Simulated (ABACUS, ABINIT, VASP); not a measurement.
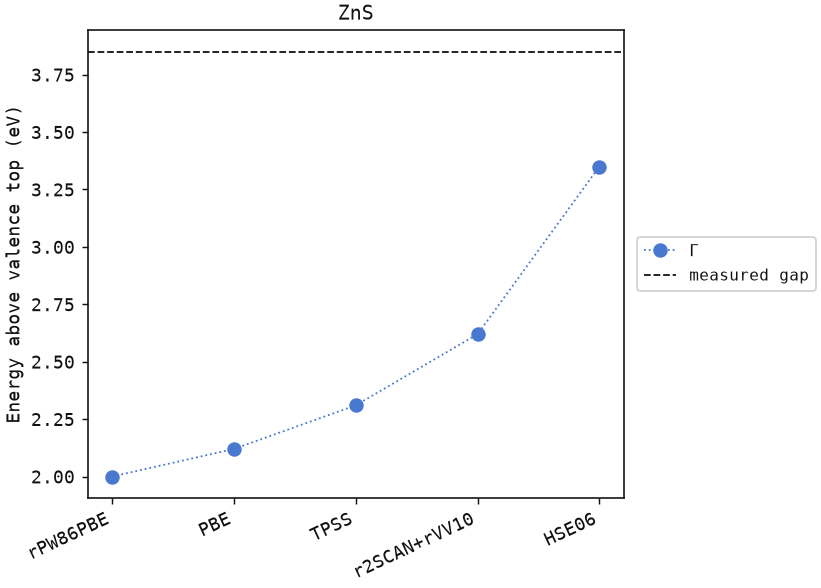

Lowest conduction level at Γ, counted from the valence-band top at Γ, by several methods on one cell of zincblende ZnS, space group F-43m (No. 216), 2 atoms in the primitive cell; cubic a = 5.404 Å. All runs are without spin-orbit coupling and carry no moments. The dashed line is the measured gap, 3.85 eV at 19 K (arXiv:0911.5022).

| method | program | Γ (eV) |
| --- | --- | --- |
| rPW86PBE | ABINIT | 2.00 |
| PBE | VASP | 2.12 |
| TPSS | ABACUS | 2.31 |
| r2SCAN+rVV10 | VASP | 2.62 |
| HSE06 | VASP | 3.35 |

> One method is left out: HSE03. Predict its row. It was run as: HSE03, VASP PAW PBE potentials, release 64 (Zn, S), 6×6×6 k mesh, 520 eV cutoff, Gaussian smearing of 0.02 eV (VASP 6.6.1).

Exact exchange opens the gap over the semilocal values shown, the highest of which is 2.62 eV (r2SCAN+rVV10) at Γ. HSE03 gives 3.12 eV at Γ, which is +1.00 eV from PBE at Γ.

> How far does each method lie from the measured gap?

The misses are −1.85 eV for rPW86PBE, −1.73 eV for PBE, −1.54 eV for TPSS, −1.23 eV for r2SCAN+rVV10, −0.73 eV for HSE03 and −0.50 eV for HSE06. HSE06 is closest on these settings. The measured value also holds zero-point and thermal shifts, which these runs lack.

> How do the methods rank at Γ?

From low to high: rPW86PBE 2.00, PBE 2.12, TPSS 2.31, r2SCAN+rVV10 2.62, HSE03 3.12, HSE06 3.35 eV.

Settings. rPW86PBE: JTH PAW PBE v2.0, 9×9×9 k mesh, 544 eV cutoff, Fermi-Dirac smearing of 0.05 eV (ABINIT). PBE: VASP PAW PBE potentials, release 64 (Zn, S), 12×12×12 k mesh, 800 eV cutoff, Gaussian smearing of 0.01 eV (VASP 6.6.1). TPSS: SG15 ONCV 1.2 PBE, 6×6×6 k mesh, 1320 eV cutoff, Fermi-Dirac smearing of 0.05 eV (ABACUS 3.10.1). r2SCAN+rVV10: VASP PAW PBE potentials, release 64 (Zn_sv_GW, S_GW), 9×9×9 k mesh, 600 eV cutoff, Gaussian smearing of 0.01 eV (VASP 6.6.1). HSE06: VASP PAW PBE potentials, release 64 (Zn, S), 6×6×6 k mesh, 520 eV cutoff, Gaussian smearing of 0.02 eV (VASP).

These are six of the 35 methods that were run on this cell. The runs come from different programs and meshes, which adds differences of its own. rPW86PBE, r2SCAN+rVV10, HSE03 and HSE06: the PAW data sets were made with another functional. LDA, GGA and most meta-GGA functionals understate gaps. TPSS: the potentials were made for another functional.

Timing (inputs of 2 atoms), on Intel Xeon processors: rPW86PBE band structure in ABINIT, 65 s on one thread. The hosts were shared, so the times are rough.
